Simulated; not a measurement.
```
Ge Ni
1.0
     5.38100    0.00000    0.00000
     0.00000    3.42800    0.00000
     0.00000    0.00000    5.81100
Ge Ni
4 4
Direct
  0.31200 0.75000 0.91700
  0.68800 0.25000 0.08300
  0.18800 0.25000 0.41700
  0.81200 0.75000 0.58300
  0.49500 0.75000 0.31000
  0.50500 0.25000 0.69000
  0.00500 0.25000 0.81000
  0.99500 0.75000 0.19000
```

Space group Pnma (the run itself found Pmn21); computed pressure about −3 GPa in this cell; the program warned that a starting moment wasn't kept; spin-polarised, but the moments vanished.

All numbers below come from an electronic-structure code, Kohn-Sham DFT of a periodic cell, PBEsol, built-in PAW.

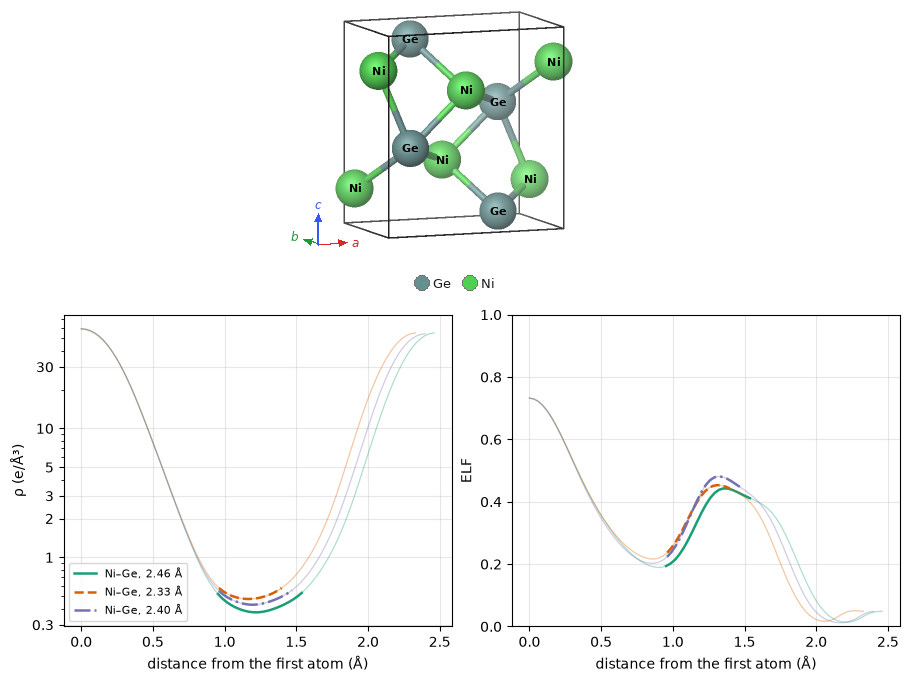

NiGe. Valence electron density and ELF along straight lines between neighbouring atoms. Thin, pale parts lie inside the atomic spheres. The structure is drawn too.

Core electrons are frozen (PAW), and the valence fields are smoothed inside the atomic spheres.

### Compare the contacts.

Ni–Ge (2.46 Å): the density is about 0.38 e/Å³ at the midpoint; the ELF is about 0.40 at the midpoint.
Ni–Ge (2.33 Å): ρ at the midpoint is about 0.48 e/Å³; the ELF is about 0.40 at the midpoint.
Ni–Ge (2.40 Å): ρ at the midpoint is about 0.43 e/Å³; the ELF is about 0.45 at the midpoint.

Timing: the PBEsol single point behind this (8 atoms in its input) took 2 min on 4 threads of Arm Neoverse V1, with a peak memory of 1.1 GiB. Launch command: `dft run input.yaml --threads 4 --pin off --max-ram 11264MiB --backend cpu --events-out ev --progress --plain --runs-dir out`. The host was shared, and the program was a development build.
